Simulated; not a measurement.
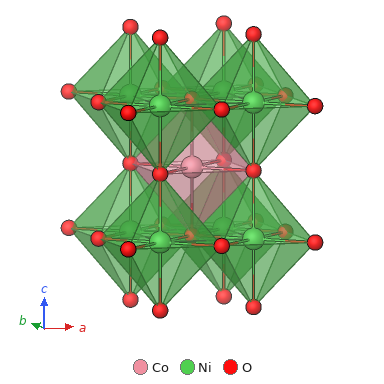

System: CoNiO₂, space group P4/mmm (No. 123). The picture shows the cell.

Structure:
```xyz
4
Lattice="3.0143 0.0000 0.0000 0.0000 3.0143 0.0000 0.0000 0.0000 4.2223" Properties=species:S:1:pos:R:3 pbc="T T T"
Co    1.5072    1.5072    2.1111
Ni    0.0000    0.0000    0.0000
O     1.5072    1.5072    0.0000
O     0.0000    0.0000    2.1111
```

Calculation: several magnetic starts of one crystal ranked with cell and atoms relaxed in each order, signs over the magnetic atoms (u up, d down); plane-wave DFT of a periodic cell. Level: PBE.

```
                setting        value
            cell charge          0 e
exact exchange fraction            0
             potentials  PAW default
            wave cutoff       420 eV
                 k mesh     14x14x10
                k shift         none
        occupation rule     Gaussian
       occupation width       0.1 eV
```

What does the calculation give for the energy above the lowest of each magnetic start? The cases: non-magnetic; ferromagnetic; ferrimagnetic (signs ud).

Among these starts the lowest is ferromagnetic; the next, ferrimagnetic (signs ud), is 8 meV/atom higher.

```
          magnetic start  energy above the lowest (meV/atom)  largest site moment (μB)    final order
            non-magnetic                                 108                     0.000   non-magnetic
           ferromagnetic                                   0                     2.336  ferromagnetic
ferrimagnetic (signs ud)                                   8                     2.235  ferrimagnetic
```

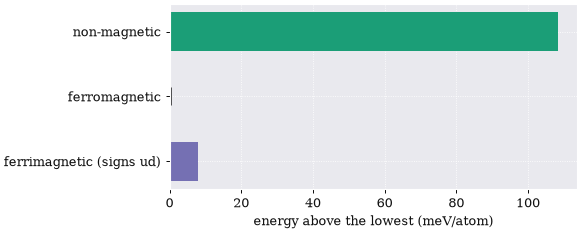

Time and hardware: 3 timed runs behind this (PBE cell relaxation; inputs of 4 atoms) took 2 to 8.4 min of wall time each, on one thread of Arm Neoverse V1. Launch command: `dft run input.yaml --threads 1 --pin off --max-ram 2560MiB --backend cpu --events-out ev --progress --plain --runs-dir out`. The hosts were shared, and the program was a development build.
